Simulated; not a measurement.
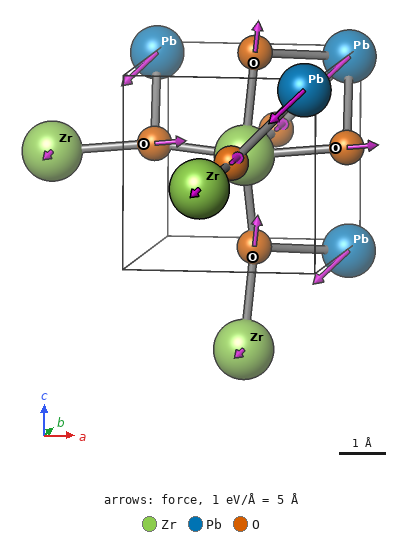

Starting geometry of solid ZrPbO3 (set up in R3m) with the computed forces as purple arrows. Style: ball-and-stick. Shown: the cell of the calculation, slightly off an axis.

The calculation used DFT PBE, scalar-relativistic, plane waves, PAW.

The input:
```yaml
crystal:
  lattice:
    - [3.018795912, 1.7429026324, 2.5274972532]
    - [-3.018795912, 1.7429026324, 2.5274972532]
    - [0.0, -3.4858052648, 2.5274972532]
  atoms:
    - { symbol: Zr, position: [0.5113780769, 0.5113780769, 0.5113780769] }
    - { symbol: Pb, position: [0.9526313317, 0.9526313317, 0.9526313317] }
    - { symbol: O, position: [0.5547764357, 0.5547764357, 0.0335163768] }
    - { symbol: O, position: [0.5547764357, 0.0335163768, 0.5547764357] }
    - { symbol: O, position: [0.0335163768, 0.5547764357, 0.5547764357] }
basis:
  ecutwfc: 420
kpoints:
  mp_grid: { grid: [6, 6, 6] }
hamiltonian:
  xc: pbe
scf:
  occupations: { method: gaussian, width: 0.02 }
output:
  forces: true
  stress: true
  eigenvalues: true
relax:
  adjacent_minimum: "off"
  f_tol: 0.01
  max_steps: 30
  cell: { stress_tol: 0.1, fix: [volume] }
```

Launched with:
```bash
dft run input.yaml --threads 1 --pin off --max-ram 2560MiB --backend cpu --events-out ev --progress --plain --runs-dir out
```

What follows when this structure is relaxed?

It isn't relaxed: the largest force vector, on Pb2, is 0.23 eV/Å. The atoms end up moving mostly along the starting forces (cosine between the two patterns 0.95). Over 4 accepted moves (6 points after the start) the energy falls by 1.7 meV per atom. The largest force component goes from 0.23 to 0.00069 eV/Å. Pressure: −6.65 GPa at the start and −5.43 GPa at the end. The line search rejected the trial step at point 1 of the run, counted from 0. The SCF was repeated once at an unchanged geometry on a basis and grid sized afresh for the cell, which shifted the energy by less than 0.05 meV per atom at most. The atom that moves furthest relative to the cell is Pb2 (0.040 Å along [−1 −1 −1]). By element the largest moves are Pb 0.040 Å, O 0.017 Å, Zr 0.005 Å. The drawn cell changes at constant volume: a = b = c unchanged at 4.306 Å, α 89.0° → 88.8°, β 89.0° → 88.8°, γ 89.0° → 88.8°. Near-neighbour distances that change, for instance: Pb2–O3 2.459 → 2.427 Å, Zr1–O3 2.270 → 2.291 Å, Zr1–O3 (another image) 2.068 → 2.051 Å. The space group stays R3m (No. 160).

The PBE fixed-volume relaxation behind this (5 atoms in its input) took 53 s of wall time on one thread of Arm Neoverse V2, with a peak memory of 0.36 GiB. The host was shared, so the time is rough. The program was a development build.
